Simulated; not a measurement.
Read the following structure.

```
Tl Br
1.0
     6.54880    0.00000    0.00000
     0.00000    6.54880    0.00000
     0.00000    0.00000    6.54880
Tl Br
4 4
Direct
  0.00000 0.00000 0.00000
  0.00000 0.50000 0.50000
  0.50000 0.00000 0.50000
  0.50000 0.50000 0.00000
  0.50000 0.00000 0.00000
  0.50000 0.50000 0.50000
  0.00000 0.00000 0.50000
  0.00000 0.50000 0.00000
```

What crystal do these data define?

The material is TlBr. The space group is Fm-3m (No. 225); the lattice is face-centred cubic. Type of structure: rock salt (NaCl type). With Z = 4, the cell contains 4 Tl, 4 Br. The neighbours of Tl are six Br in an octahedral arrangement at 3.27 Å. Br is coordinated by six Tl in an octahedral arrangement at 3.27 Å. The bonds build a three-dimensional framework.

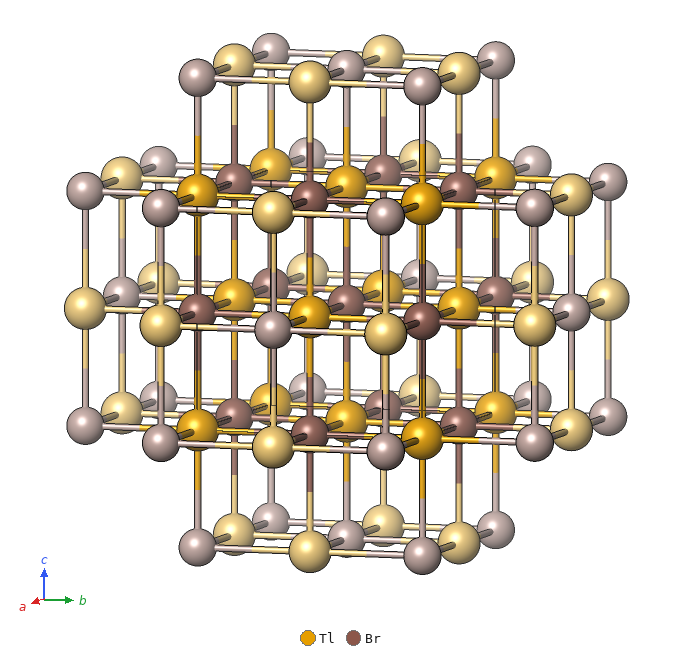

Ball-and-stick drawing of the structure, looking slightly off an axis. The conventional unit cell is drawn as a box. The bonded neighbours beyond the faces are included, in fainter colours. Colours: thallium orange, bromine brown.

Starting structure: a structure listed in the Materials Project. The cell was then strained or its atoms displaced on purpose. It went into a calculation with the program.

The run behind this (2 atoms in its input) took 5.8 s of wall time on one thread (processor not recorded). The program was a development build.
